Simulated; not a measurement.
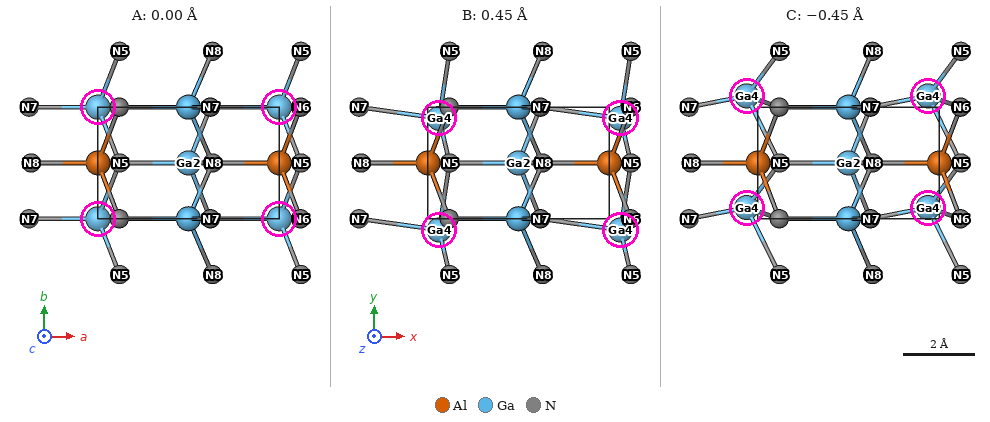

Energy scan for solid AlGa$_{3}$N$_{4}$ (Pm), in which a Ga atom (one in each cell of 8 atoms) is moved along Cartesian [1 -1 0], all else fixed. The picture is a ball-and-stick view of the cell of the calculation, seen along the c axis. The ringed atoms are those of the scanned coordinate.

Theory: DFT r2SCAN, scalar-relativistic, plane waves, PAW. Settings: plane-wave cutoff 500 eV; k-point mesh 6 × 8 × 4; occupations gaussian; smearing width 0.05 eV; no spin polarisation. Energies (free energies at the smearing named) are counted from the relaxed crystal.

> Order these geometries by energy, lowest first.

Lowest first: A (the displacement 0.00 Å, 0 meV/cell), C (the displacement −0.45 Å, 1603 meV/cell), B (the displacement 0.45 Å, 1810 meV/cell). Over the whole scan: the lowest computed point lies at the displacement 0.00 Å (0 meV/cell). At the ends of the scan the energy is 1603 meV/cell (−0.45 Å) and 1810 meV/cell (0.45 Å). A fit over the points gives a curvature at zero of about 16 eV/Å². The well is nearly symmetric. At the highest point the shortest interatomic distance is 1.61 Å, against 1.89 Å in the reference. The distortion takes the space group from Pm to P1.

Cost: 10 of the runs behind this (r2SCAN single point; inputs of 8 atoms) took 6.6 to 36 s of wall time each (median 27 s), on 2 threads of AMD EPYC 9R45 (Zen 5) or virtual AMD Turin (Zen 5). Launch command: `dft run input.yaml --threads 2 --pin off --max-ram 5120MiB --backend cpu --events-out ev --progress --plain --runs-dir out`. The hosts were shared, and the program was a development build.
